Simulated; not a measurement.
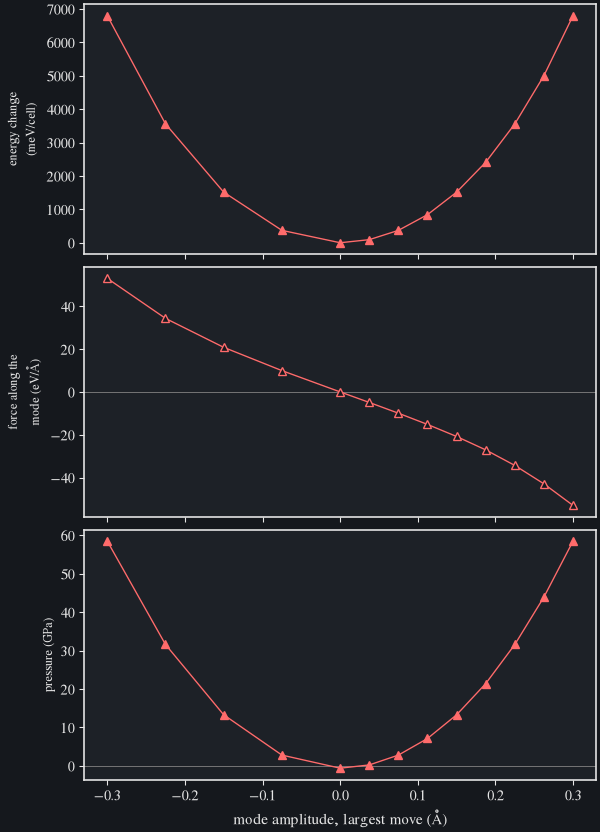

The picture above shows the energy change, force along the mode and pressure against mode amplitude for BN, space group P6_3/mmc (No. 194).

Starting cell:
```yaml
crystal:
  lattice:
    - [2.50399, 0.00000, 0.00000]
    - [-1.25200, 2.16852, 0.00000]
    - [0.00000, 0.00000, 6.66120]
  atoms:
    - { symbol: B, position: [0.33333, 0.66667, 0.25000] }
    - { symbol: B, position: [0.66667, 0.33333, 0.75000] }
    - { symbol: N, position: [0.33333, 0.66667, 0.75000] }
    - { symbol: N, position: [0.66667, 0.33333, 0.25000] }
```

Displacement pattern for amplitude 1 (x, y, z for each atom, in the order of the cell):
```tsv
atom	x	y	z
B1	0.00	0.00	0.00
B2	1.00	0.00	0.00
N3	-0.77	0.00	0.00
N4	0.00	0.00	0.00
```

How it was computed, with an electronic-structure code: a normal mode of the cell frozen into a crystal at growing amplitude, by plane-wave density functional theory with PAW datasets, free energies less that of the undisturbed cell, pressure positive in compression; scalar-relativistic. Level: r2SCAN, no spin polarisation.

wave cutoff 500 eV; k mesh 12×12×4; occupations Gaussian; smearing width 0.05 eV; k shift (0, 0, 0) (mesh steps); start as given.

The points at mode amplitude −0.225, −0.075, 0.15 and 0.3 follow from computed ones by symmetry.

### Does the undistorted structure sit at the bottom of the curve?

Yes: the energy rises on both sides of the starting structure, which is therefore a minimum along this path.

### How does the force along the mode vary with mode amplitude?

It falls from 53 eV/Å at mode amplitude −0.3000 Å to −53 eV/Å at 0.3000 Å, and changes sign near 0.000 Å.

Keep in mind: atoms far too close at some points of the scan; reference crystal is not relaxed.

The computed values:

```
mode amplitude, largest move (Å)  energy change (meV/cell)  force along the mode (eV/Å)  pressure (GPa)
                         -0.3000                    6799.2                           53            58.5
                         -0.2250                    3558.7                           34            31.6
                         -0.1500                    1514.5                           21            13.3
                         -0.0750                     370.3                           10             2.8
                          0.0000                       0.0                            0            -0.6
                          0.0375                      92.1                           -5             0.2
                          0.0750                     370.3                          -10             2.8
                          0.1125                     840.7                          -15             7.1
                          0.1500                    1514.5                          -21            13.3
                          0.1875                    2410.4                          -27            21.4
                          0.2250                    3558.7                          -34            31.6
                          0.2625                    5003.7                          -43            43.9
                          0.3000                    6799.2                          -53            58.5
```

Run times: 9 of the runs behind this (r2SCAN single point; inputs of 4 atoms) took 5.5 to 9.7 s of wall time each (median 8.3 s), on 1 to 2 threads of Intel Xeon at 2.5 GHz (Skylake/Cascade Lake) or virtual AMD Turin (Zen 5). Launch command of the longest: `dft run input.yaml --threads 2 --pin off --max-ram 5120MiB --backend cpu --events-out ev --progress --plain --runs-dir out`. The hosts were shared, so the times are rough. The program was a development build.
